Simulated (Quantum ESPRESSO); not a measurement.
Electronic-structure run of W (part 2 of 2)

The same run, continued: W (1 atom in the cell); Kohn-Sham DFT of a periodic cell, PBEsol, spin-orbit coupling, PseudoDojo 0.4 FR PBEsol standard, no spin polarisation (Quantum ESPRESSO 7.5); cutoff 1006.82 eV, 12×12×12 k-mesh, fermi-dirac of 0.05 eV. The structure derives from an entry of the Crystallography Open Database.

Geometry of the input (Å; fractional positions):
```
-1.5823  1.5823  1.5823
1.5823  -1.5823  1.5823
1.5823  1.5823  -1.5823
W  0.0000  0.0000  0.0000
```

## Log, continued
```
   -51.3990 -51.3990 -22.9310 -22.9310 -13.5658 -13.5658 -12.8057 -12.8057
    16.9804  16.9804  18.9943  18.9943  21.3710  21.3710  24.3356  24.3356
    25.9338  25.9338  30.1249  30.1249  32.2122  32.2122  35.3137  35.3137
    38.4060  38.4060

          k = 0.4330 0.2165 0.2165 (  1157 PWs)   bands (ev):

   -51.4071 -51.4071 -22.9082 -22.9082 -13.4788 -13.4788 -12.8251 -12.8251
    17.5201  17.5201  19.0926  19.0926  20.1512  20.1512  24.2042  24.2042
    25.5283  25.5283  29.4343  29.4343  33.2156  33.2156  36.9520  36.9520
    38.6417  38.6417

          k = 0.5052 0.2887 0.2165 (  1157 PWs)   bands (ev):

   -51.3944 -51.3944 -22.9402 -22.9402 -13.5401 -13.5401 -12.8914 -12.8914
    17.7098  17.7098  19.1537  19.1537  20.3788  20.3788  24.5598  24.5598
    25.6398  25.6398  31.1924  31.1924  31.6270  31.6270  35.5144  35.5144
    38.8687  38.8687

          k = 0.5774 0.2887 0.2887 (  1160 PWs)   bands (ev):

   -51.3898 -51.3898 -22.9509 -22.9509 -13.5441 -13.5441 -12.9386 -12.9386
    18.0050  18.0050  19.5062  19.5062  19.8296  19.8296  24.9700  24.9700
    25.4569  25.4569  30.5037  30.5037  33.5535  33.5535  33.7842  33.7842
    39.7782  39.7782

          k = 0.1443 0.1443 0.1443 (  1142 PWs)   bands (ev):

   -51.4958 -51.4958 -22.6742 -22.6742 -12.8825 -12.8825 -12.5225 -12.5225
    14.5599  14.5599  20.1712  20.1712  20.1964  20.1964  23.4485  23.4485
    24.2567  24.2567  24.6051  24.6051  38.0885  38.0885  39.0144  39.0144
    39.3965  39.3965

          k = 0.2165 0.2165 0.1443 (  1134 PWs)   bands (ev):

   -51.4655 -51.4655 -22.7563 -22.7563 -13.1228 -13.1228 -12.5979 -12.5979
    15.7337  15.7337  19.5975  19.5975  19.8045  19.8045  24.2566  24.2566
    24.7872  24.7872  25.3378  25.3378  37.7213  37.7213  38.7135  38.7135
    39.7838  39.7838

          k = 0.2887 0.2887 0.1443 (  1143 PWs)   bands (ev):

   -51.4352 -51.4352 -22.8382 -22.8382 -13.3462 -13.3462 -12.6811 -12.6811
    16.6288  16.6288  19.1388  19.1388  20.0654  20.0654  24.4903  24.4903
    25.2259  25.2259  27.2392  27.2392  35.7220  35.7220  36.5243  36.5243
    40.0306  40.0306

          k = 0.3608 0.3608 0.1443 (  1149 PWs)   bands (ev):

   -51.4129 -51.4129 -22.8981 -22.8981 -13.5033 -13.5033 -12.7430 -12.7430
    16.7945  16.7945  18.8525  18.8525  21.2578  21.2578  24.7248  24.7248
    25.4998  25.4998  29.0480  29.0480  33.3879  33.3879  35.0419  35.0419
    38.8685  38.8685

          k = 0.4330 0.4330 0.1443 (  1150 PWs)   bands (ev):

   -51.4047 -51.4047 -22.9200 -22.9200 -13.5598 -13.5598 -12.7656 -12.7656
    16.7591  16.7591  18.7551  18.7551  22.0482  22.0482  24.7625  24.7625
    25.5914  25.5914  29.8455  29.8455  32.3538  32.3538  34.5423  34.5423
    38.3300  38.3300

          k =-0.0000-0.0000 0.1443 (  1141 PWs)   bands (ev):

   -51.5259 -51.5259 -22.5918 -22.5918 -12.5691 -12.5691 -12.5103 -12.5103
    13.4110  13.4110  20.9041  20.9041  21.0837  21.0837  21.6018  21.6018
    23.7332  23.7332  25.0291  25.0291  37.9241  37.9241  37.9842  37.9842
    38.0121  38.0121

          k = 0.2887 0.2165 0.2165 (  1139 PWs)   bands (ev):

   -51.4392 -51.4392 -22.8276 -22.8276 -13.3015 -13.3015 -12.6952 -12.6952
    16.8960  16.8960  19.2287  19.2287  19.4091  19.4091  24.4867  24.4867
    25.2073  25.2073  27.3009  27.3009  36.2373  36.2373  37.8988  37.8988
    38.6469  38.6469

          k = 0.3608 0.2887 0.2165 (  1149 PWs)   bands (ev):

   -51.4163 -51.4163 -22.8883 -22.8883 -13.4369 -13.4369 -12.7981 -12.7981
    17.5232  17.5232  18.9760  18.9760  19.9208  19.9208  24.7465  24.7465
    25.4975  25.4975  29.3758  29.3758  33.5427  33.5427  36.3251  36.3251
    37.8818  37.8818

          k = 0.4330 0.3608 0.2165 (  1157 PWs)   bands (ev):

   -51.4030 -51.4030 -22.9230 -22.9230 -13.5095 -13.5095 -12.8626 -12.8626
    17.5157  17.5157  18.8494  18.8494  20.9753  20.9753  24.9358  24.9358
    25.6429  25.6429  30.8243  30.8243  31.5799  31.5799  35.3541  35.3541
    37.5099  37.5099

          k = 0.0000-0.0722 0.2165 (  1143 PWs)   bands (ev):

   -51.5014 -51.5014 -22.6568 -22.6568 -12.7756 -12.7756 -12.5673 -12.5673
    14.3055  14.3055  20.6440  20.6440  20.8934  20.8934  22.3303  22.3303
    23.0748  23.0748  25.2955  25.2955  38.3928  38.3928  39.4121  39.4121
    39.5423  39.5423

          k = 0.4330 0.2887 0.2887 (  1156 PWs)   bands (ev):

   -51.4024 -51.4024 -22.9236 -22.9236 -13.4757 -13.4757 -12.9157 -12.9157
    17.9874  17.9874  19.1700  19.1700  20.0661  20.0661  25.0118  25.0118
    25.6138  25.6138  31.1328  31.1328  31.5308  31.5308  35.6243  35.6243
    37.3296  37.3296

          k = 0.5052 0.3608 0.2887 (  1158 PWs)   bands (ev):

   -51.3974 -51.3974 -22.9363 -22.9363 -13.4826 -13.4826 -12.9669 -12.9669
    18.0350  18.0350  19.2904  19.2904  20.3111  20.3111  25.1607  25.1607
    25.6558  25.6558  30.1868  30.1868  32.6538  32.6538  34.6634  34.6634
    37.5479  37.5479

          k = 0.0000-0.1443 0.2887 (  1141 PWs)   bands (ev):

   -51.4678 -51.4678 -22.7463 -22.7463 -13.0610 -13.0610 -12.6262 -12.6262
    15.4604  15.4604  20.1055  20.1055  20.4404  20.4404  23.0830  23.0830
    23.8502  23.8502  25.5056  25.5056  37.1191  37.1191  39.2445  39.2445
    41.7175  41.7175

          k = 0.0722-0.0722 0.2887 (  1143 PWs)   bands (ev):

   -51.4729 -51.4729 -22.7315 -22.7315 -12.9835 -12.9835 -12.6535 -12.6535
    15.3324  15.3324  20.4101  20.4101  20.5766  20.5766  22.5419  22.5419
    23.3888  23.3888  25.6307  25.6307  37.8220  37.8220  39.4812  39.4812
    41.1488  41.1488

          k =-0.0000-0.2165 0.3608 (  1144 PWs)   bands (ev):

   -51.4341 -51.4341 -22.8365 -22.8365 -13.3331 -13.3331 -12.6819 -12.6819
    16.2693  16.2693  19.5940  19.5940  20.4915  20.4915  23.6752  23.6752
    25.4643  25.4643  25.9312  25.9312  35.3949  35.3949  37.5788  37.5788
    42.4510  42.4510

          k = 0.0722-0.1443 0.3608 (  1140 PWs)   bands (ev):

   -51.4398 -51.4398 -22.8182 -22.8182 -13.2349 -13.2349 -12.7278 -12.7278
    16.3958  16.3958  19.7800  19.7800  20.3367  20.3367  22.8924  22.8924
    24.9588  24.9588  25.8982  25.8982  36.0710  36.0710  39.3124  39.3124
    42.0494  42.0495

          k = 0.0000-0.2887 0.4330 (  1153 PWs)   bands (ev):

   -51.4093 -51.4093 -22.9031 -22.9031 -13.5241 -13.5241 -12.7214 -12.7214
    16.4217  16.4217  19.2499  19.2499  21.2977  21.2977  24.0098  24.0098
    26.0907  26.0907  27.6582  27.6582  34.1028  34.1028  35.6372  35.6372
    39.9052  39.9052

          k = 0.0722-0.2165 0.4330 (  1147 PWs)   bands (ev):

   -51.4111 -51.4111 -22.8936 -22.8936 -13.4489 -13.4489 -12.7849 -12.7849
    16.8864  16.8864  19.5337  19.5337  20.3921  20.3921  23.4980  23.4980
    25.7690  25.7690  27.3374  27.3374  34.6498  34.6498  37.4557  37.4557
    40.3587  40.3587

          k = 0.1443-0.1443 0.4330 (  1153 PWs)   bands (ev):

   -51.4117 -51.4117 -22.8898 -22.8898 -13.4069 -13.4069 -12.8250 -12.8250
    17.2800  17.2800  19.1678  19.1678  20.4383  20.4383  23.1969  23.1969
    25.4316  25.4316  27.4060  27.4060  34.9086  34.9086  38.6789  38.6789
    40.3525  40.3525

          k =-0.8660-0.3608-0.3608 (  1148 PWs)   bands (ev):

   -51.4003 -51.4003 -22.9275 -22.9275 -13.5924 -13.5924 -12.7356 -12.7356
    16.3888  16.3888  19.1292  19.1292  21.8618  21.8618  23.8736  23.8736
    26.6206  26.6206  28.5455  28.5455  33.3593  33.3593  34.9882  34.9882
    38.6535  38.6535

          k =-0.7939-0.2887-0.3608 (  1151 PWs)   bands (ev):

   -51.3944 -51.3944 -22.9374 -22.9374 -13.5698 -13.5698 -12.8162 -12.8162
    16.8754  16.8754  19.4406  19.4406  20.8504  20.8504  23.5310  23.5310
    26.6251  26.6251  28.9824  28.9824  33.1810  33.1810  36.2549  36.2549
    38.6382  38.6382

          k =-0.7217-0.2165-0.3608 (  1149 PWs)   bands (ev):

   -51.3910 -51.3910 -22.9420 -22.9420 -13.5323 -13.5323 -12.8928 -12.8928
    17.6406  17.6406  19.1263  19.1263  20.2948  20.2948  23.7278  23.7278
    25.7127  25.7127  29.6230  29.6230  33.1486  33.1486  37.0375  37.0375
    39.5131  39.5131

          k =-0.7217-0.2887-0.2887 (  1157 PWs)   bands (ev):

   -51.3835 -51.3835 -22.9611 -22.9611 -13.5782 -13.5782 -12.9168 -12.9168
    17.6255  17.6255  19.3981  19.3981  20.0761  20.0761  23.8324  23.8324
    26.2419  26.2419  30.9575  30.9575  31.9547  31.9547  35.9703  35.9703
    39.4519  39.4519

          k =-0.6495-0.2165-0.2887 (  1154 PWs)   bands (ev):

   -51.3795 -51.3795 -22.9694 -22.9694 -13.5744 -13.5744 -12.9616 -12.9616
    18.3262  18.3262  18.9675  18.9675  19.6891  19.6891  24.5579  24.5579
    25.5619  25.5619  31.2685  31.2685  32.3408  32.3408  35.1447  35.1447
    41.0483  41.0483

          k = 0.2887 0.2887 0.2887 (  1151 PWs)   bands (ev):

   -51.4197 -51.4197 -22.8802 -22.8802 -13.3989 -13.3989 -12.8156 -12.8156
    18.1270  18.1270  18.9253  18.9253  19.1158  19.1158  25.0025  25.0025
    25.3843  25.3843  29.5211  29.5211  33.8850  33.8850  36.6147  36.6147
    37.1840  37.1840

          k = 0.3608 0.3608 0.2887 (  1151 PWs)   bands (ev):

   -51.4054 -51.4054 -22.9173 -22.9173 -13.4402 -13.4402 -12.9379 -12.9379
    18.3767  18.3767  18.9054  18.9054  19.8785  19.8785  25.2397  25.2397
    25.6287  25.6287  31.1166  31.1166  31.5990  31.5990  35.7623  35.7623
    36.4824  36.4824

          k = 0.4330 0.4330 0.2887 (  1154 PWs)   bands (ev):

   -51.4001 -51.4001 -22.9306 -22.9306 -13.4470 -13.4470 -12.9917 -12.9917
    18.2948  18.2948  18.8743  18.8743  20.5564  20.5564  25.3246  25.3246
    25.7056  25.7056  30.1242  30.1242  32.3131  32.3131  35.4355  35.4355
    36.1811  36.1811

          k = 0.0000 0.0000 0.2887 (  1164 PWs)   bands (ev):

   -51.4781 -51.4781 -22.7160 -22.7160 -12.8766 -12.8766 -12.7070 -12.7070
    15.1474  15.1474  20.9738  20.9738  21.1975  21.1975  21.7178  21.7178
    22.4935  22.4935  25.7519  25.7519  38.5817  38.5817  40.0968  40.0971
    40.7790  40.8867

          k = 0.4330 0.3608 0.3608 (  1154 PWs)   bands (ev):

   -51.3991 -51.3991 -22.9330 -22.9330 -13.3934 -13.3934 -13.0719 -13.0719
    18.6125  18.6125  19.3317  19.3317  19.9238  19.9238  25.4769  25.4769
    25.7273  25.7273  29.6107  29.6107  33.1590  33.1590  34.8512  34.8512
    36.0671  36.0671

          k = 0.0000-0.0722 0.3608 (  1150 PWs)   bands (ev):

   -51.4461 -51.4461 -22.7976 -22.7976 -13.1025 -13.1025 -12.7963 -12.7963
    16.2378  16.2378  20.2445  20.2445  20.9005  20.9005  22.0014  22.0014
    23.6179  23.6179  25.9249  25.9249  36.8430  36.8430  40.7236  40.7236
    42.1293  42.1293

          k =-0.0000-0.1443 0.4330 (  1150 PWs)   bands (ev):

   -51.4140 -51.4140 -22.8798 -22.8798 -13.3470 -13.3470 -12.8527 -12.8527
    17.0439  17.0439  19.6319  19.6319  20.5171  20.5171  22.7716  22.7716
    25.3892  25.3892  26.1694  26.1694  35.6926  35.6926  39.3677  39.3677
    41.3504  41.3505

          k = 0.0722-0.0722 0.4330 (  1150 PWs)   bands (ev):

   -51.4151 -51.4151 -22.8743 -22.8743 -13.2852 -13.2852 -12.9043 -12.9043
    17.1816  17.1816  19.3841  19.3841  21.1001  21.1001  22.3133  22.3133
    24.7448  24.7448  26.1159  26.1159  36.1724  36.1724  40.4376  40.4376
    41.7049  41.7050

          k = 0.0000-0.2165 0.5052 (  1153 PWs)   bands (ev):

   -51.3904 -51.3904 -22.9405 -22.9405 -13.5228 -13.5228 -12.8887 -12.8887
    17.1548  17.1548  19.8624  19.8624  20.2230  20.2230  22.9397  22.9397
    26.9875  26.9875  27.5674  27.5674  34.2802  34.2802  37.7502  37.7502
    38.9962  38.9962

          k = 0.0722-0.1443 0.5052 (  1147 PWs)   bands (ev):

   -51.3881 -51.3881 -22.9412 -22.9412 -13.4628 -13.4628 -12.9689 -12.9689
    17.6892  17.6892  18.9469  18.9469  20.8318  20.8318  22.9542  22.9542
    25.7004  25.7004  27.5763  27.5763  35.0955  35.0955  38.5697  38.5697
    40.0339  40.0339

          k =-0.8660-0.2887-0.2887 (  1140 PWs)   bands (ev):

   -51.3818 -51.3818 -22.9628 -22.9628 -13.5861 -13.5861 -12.9013 -12.9013
    17.0823  17.0823  20.0895  20.0895  20.1864  20.1864  22.7449  22.7449
    28.1285  28.1285  28.4743  28.4743  33.0226  33.0226  37.2603  37.2603
    37.9313  37.9313

          k =-0.7939-0.2165-0.2887 (  1156 PWs)   bands (ev):

   -51.3725 -51.3725 -22.9800 -22.9800 -13.5678 -13.5678 -12.9999 -12.9999
    17.5881  17.5881  19.2871  19.2871  20.4043  20.4043  23.0386  23.0386
    26.9637  26.9637  29.5956  29.5956  33.0207  33.0207  36.8524  36.8524
    39.5167  39.5167

          k =-0.7217-0.1443-0.2887 (  1158 PWs)   bands (ev):

   -51.3691 -51.3691 -22.9860 -22.9860 -13.5516 -13.5516 -13.0467 -13.0467
    18.2758  18.2758  18.4435  18.4435  20.3523  20.3523  23.9501  23.9501
    25.7960  25.7960  29.9740  29.9740  33.2526  33.2526  36.5754  36.5754
    40.7175  40.7176

          k =-0.7217-0.2165-0.2165 (  1159 PWs)   bands (ev):

   -51.3622 -51.3622 -23.0023 -23.0023 -13.5852 -13.5852 -13.0735 -13.0735
    18.1689  18.1689  18.7902  18.7902  19.8573  19.8573  24.4304  24.4304
    26.1487  26.1487  31.5440  31.5440  32.1893  32.1893  34.9798  34.9798
    41.7064  41.7064

          k = 0.4330 0.4330 0.4330 (  1160 PWs)   bands (ev):

   -51.3978 -51.3978 -22.9361 -22.9361 -13.2472 -13.2472 -13.2472 -13.2472
    18.9733  18.9733  19.6005  19.6005  19.6005  19.6005  25.7006  25.7006
    25.7006  25.7006  28.9779  28.9779  34.2581  34.2581  34.8605  34.8605
    34.8605  34.8605

          k = 0.0000 0.0000 0.4330 (  1136 PWs)   bands (ev):

   -51.4164 -51.4164 -22.8683 -22.8683 -13.1966 -13.1966 -12.9794 -12.9794
    17.1536  17.1536  19.5351  19.5351  21.5672  21.5672  22.0959  22.0959
    23.8117  23.8117  25.9350  25.9350  36.7653  36.7653  41.0898  41.0898
    42.0791  42.0792

          k =-0.0000-0.0722 0.5052 (  1159 PWs)   bands (ev):

   -51.3865 -51.3865 -22.9397 -22.9397 -13.3680 -13.3680 -13.0724 -13.0724
    17.7667  17.7667  18.7037  18.7037  21.7997  21.7997  22.6117  22.6117
    25.1838  25.1838  26.2127  26.2127  36.6997  36.6997  39.1567  39.1567
    40.5339  40.5340

          k = 0.0000-0.1443 0.5774 (  1150 PWs)   bands (ev):

   -51.3645 -51.3645 -22.9925 -22.9925 -13.5173 -13.5173 -13.1091 -13.1091
    17.6880  17.6880  18.5727  18.5727  21.6601  21.6601  22.7123  22.7123
    26.9966  26.9966  27.8666  27.8666  34.5802  34.5802  37.3538  37.3538
    39.9284  39.9284

          k = 0.0722-0.0722 0.5774 (  1154 PWs)   bands (ev):

   -51.3616 -51.3616 -22.9969 -22.9969 -13.4797 -13.4797 -13.1694 -13.1694
    17.9699  17.9699  18.0609  18.0609  21.8814  21.8814  23.5104  23.5104
    25.8286  25.8286  27.6646  27.6646  35.4295  35.4295  37.5179  37.5179
    39.9992  39.9992

          k =-0.8660-0.2165-0.2165 (  1152 PWs)   bands (ev):

   -51.3564 -51.3564 -23.0119 -23.0119 -13.5732 -13.5732 -13.1199 -13.1199
    17.5202  17.5202  18.6775  18.6775  21.5772  21.5772  22.6023  22.6023
    28.0575  28.0575  29.5324  29.5324  32.5560  32.5560  36.1446  36.1446
    40.4015  40.4015

          k =-0.7939-0.1443-0.2165 (  1156 PWs)   bands (ev):

   -51.3472 -51.3472 -23.0300 -23.0300 -13.5600 -13.5600 -13.2061 -13.2061
    17.6381  17.6381  18.0874  18.0874  21.6112  21.6112  24.0654  24.0654
    26.8836  26.8836  30.0385  30.0385  32.8909  32.8909  35.3949  35.3949
    41.4436  41.4436

          k =-0.7217-0.1443-0.1443 (  1156 PWs)   bands (ev):

   -51.3408 -51.3408 -23.0437 -23.0437 -13.5770 -13.5770 -13.2395 -13.2395
    17.7031  17.7031  17.8119  17.8119  21.4223  21.4223  25.7426  25.7426
    25.9850  25.9850  31.4963  31.4963  32.6902  32.6902  33.3620  33.3620
    43.4041  43.7394

          k =-0.0000-0.0000 0.5774 (  1152 PWs)   bands (ev):

   -51.3588 -51.3588 -23.0006 -23.0006 -13.4137 -13.4137 -13.2550 -13.2550
    17.8541  17.8541  17.9101  17.9101  22.9086  22.9086  23.5928  23.5928
    25.4760  25.4760  26.4580  26.4580  36.7688  36.7688  38.4195  38.4195
    38.6930  38.6930

          k = 0.0000-0.0722 0.6495 (  1153 PWs)   bands (ev):

   -51.3385 -51.3385 -23.0456 -23.0456 -13.5086 -13.5086 -13.3198 -13.3198
    17.3842  17.3842  17.6280  17.6280  23.3774  23.3774  24.1148  24.1148
    26.8186  26.8186  28.0846  28.0846  34.2300  34.2300  35.8230  35.8230
    40.5188  40.5188

          k =-0.8660-0.1443-0.1443 (  1148 PWs)   bands (ev):

   -51.3310 -51.3310 -23.0623 -23.0623 -13.5553 -13.5553 -13.3301 -13.3301
    17.2011  17.2011  17.5154  17.5154  23.4212  23.4212  24.1665  24.1665
    27.8292  27.8292  30.0937  30.0937  32.0348  32.0348  34.3971  34.3971
    41.8050  41.8050

          k =-0.7939-0.0722-0.1443 (  1158 PWs)   bands (ev):

   -51.3251 -51.3251 -23.0741 -23.0741 -13.5485 -13.5485 -13.3798 -13.3798
    17.1004  17.1004  17.2386  17.2386  23.6088  23.6088  25.6586  25.6586
    27.0051  27.0051  30.0989  30.0989  32.4125  32.4125  33.6480  33.6480
    41.4249  41.4249

          k = 0.0000 0.0000 0.7217 (  1164 PWs)   bands (ev):

   -51.3194 -51.3194 -23.0852 -23.0852 -13.5104 -13.5104 -13.4581 -13.4581
    16.8810  16.8810  17.0339  17.0339  25.0848  25.0848  25.8307  25.8307
    27.0150  27.0150  28.6973  28.6973  32.6885  32.6885  34.0898  34.0898
    40.1138  40.1138

          k =-0.8660-0.0722-0.0722 (  1158 PWs)   bands (ev):

   -51.3124 -51.3124 -23.0998 -23.0998 -13.5392 -13.5392 -13.4791 -13.4791
    16.7235  16.7235  16.7817  16.7817  25.6421  25.6421  26.3730  26.3730
    27.7100  27.7100  29.8057  29.8057  31.5831  31.5831  32.5281  32.5281
    39.7137  39.7137

          k =-0.8660-0.8660-0.8660 (  1168 PWs)   bands (ev):

   -51.3056 -51.3056 -23.1136 -23.1136 -13.5326 -13.5326 -13.5326 -13.5326
    16.5307  16.5307  16.5307  16.5307  27.3539  27.3539  27.3539  27.3539
    28.0796  28.0796  28.8106  28.8106  31.4218  31.4218  31.4218  31.4218
    38.4565  38.4565

     the Fermi energy is    22.3014 ev

!    total energy              =    -151.95991772 Ry
     estimated scf accuracy    <          1.4E-10 Ry
     smearing contrib. (-TS)   =      -0.00026915 Ry
     internal energy E=F+TS    =    -151.95964857 Ry

     The total energy is F=E-TS. E is the sum of the following terms:
     one-electron contribution =     -15.69777107 Ry
     hartree contribution      =      16.05273567 Ry
     xc contribution           =     -33.04331528 Ry
     ewald contribution        =    -119.27129788 Ry

     convergence has been achieved in   8 iterations

     Forces acting on atoms (cartesian axes, Ry/au):

     atom    1 type  1   force =     0.00000000    0.00000000    0.00000000

     Total force =     0.000000     Total SCF correction =     0.000000

     Computing stress (Cartesian axis) and pressure

          total   stress  (Ry/bohr**3)                   (kbar)     P=      -16.02
  -0.00010889   0.00000000  -0.00000000          -16.02        0.00       -0.00
  -0.00000000  -0.00010889  -0.00000000           -0.00      -16.02       -0.00
  -0.00000000  -0.00000000  -0.00010889           -0.00       -0.00      -16.02

=------------------------------------------------------------------------------=
   JOB DONE.
=------------------------------------------------------------------------------=
```

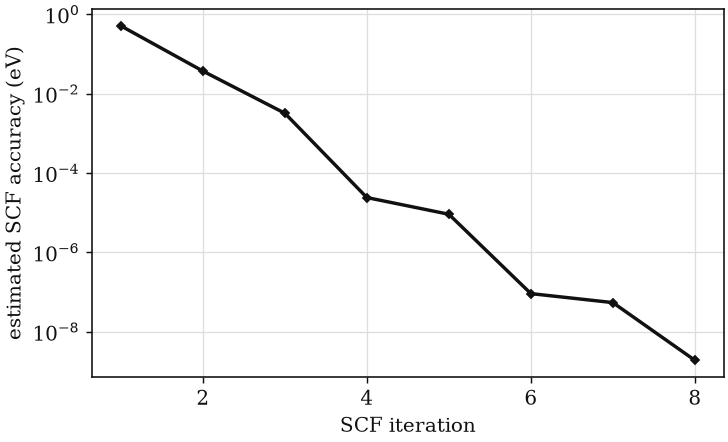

Fig. 1: Convergence of the self-consistent field: estimated SCF accuracy against the iteration. The field takes 8 iterations in all.

## Results in brief

| quantity | value |
| --- | --- |
| outcome | converged |
| space group (tolerance 0.01 Å) | Im-3m (229) |
| electrons treated | 14 |
| free energy | −2067.5200 eV |
| Fermi energy | 22.301 eV |
| gap on the k-point mesh | none (metallic) |
| pressure | −1.60 GPa |
| largest force (length of the vector) | under 0.001 eV/Å |
| wall time | 2.2 min (CPU time 4.3 min) |
| peak memory | 0.2 GiB |

Hardware used: 2 MPI ranks of Intel Xeon at 2.5 GHz (Skylake/Cascade Lake). The host was shared with other jobs.
